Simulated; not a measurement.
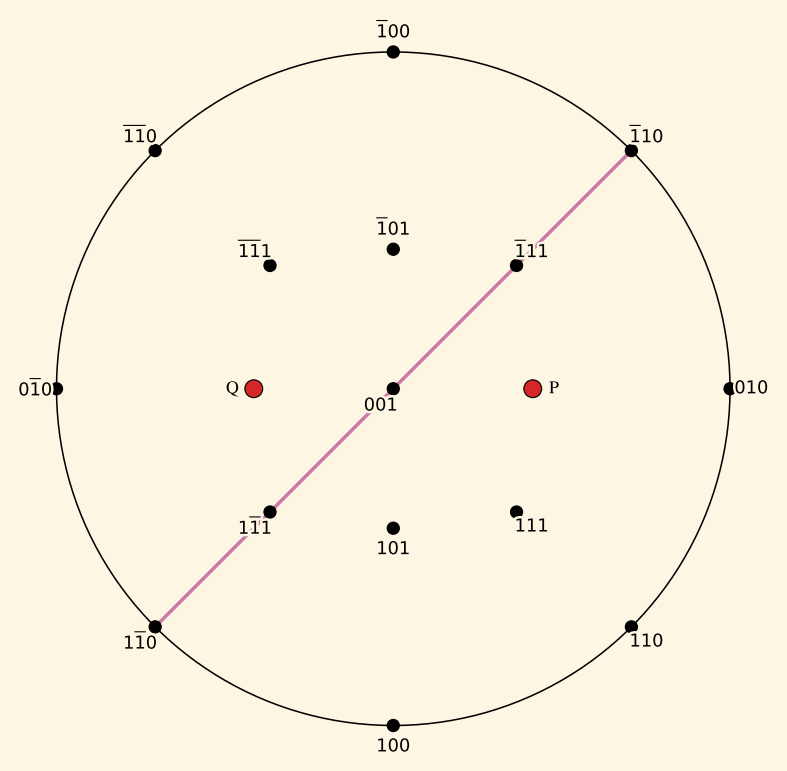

Stereographic projection of plane normals (upper hemisphere) centred on (0 0 1). Crystal: ZnSe, coordinates from a relaxation with DFT PBE, scalar-relativistic, plane waves, PAW; the starting structure was generated, so it need not be a known form of this composition. Geometry calculated from the standardised cell; symmetry tolerance 0.002 Å.

a = 5.734 Å, b = 5.734 Å, c = 5.734 Å, α = 90.00°, β = 90.00°, γ = 90.00°.

Index the poles marked P, Q.

Answer. P is (0 1 1), 45.0° from the centre; Q is (0 −1 1), 45.0° from the centre.

Which zone does the coloured great circle trace?

Answer. The zone [1 1 0]: its poles satisfy h + k = 0.

What is the angle between the normals of (1 −1 0) and (0 0 1), and what are their d_hkl = 1/|g|?

Answer. 90.0°; d = 4.054 Å and 5.734 Å.

Run time: the PBE cell relaxation behind this (2 atoms in its input) took 53 s of wall time on one thread (processor not recorded). The program was a development build.
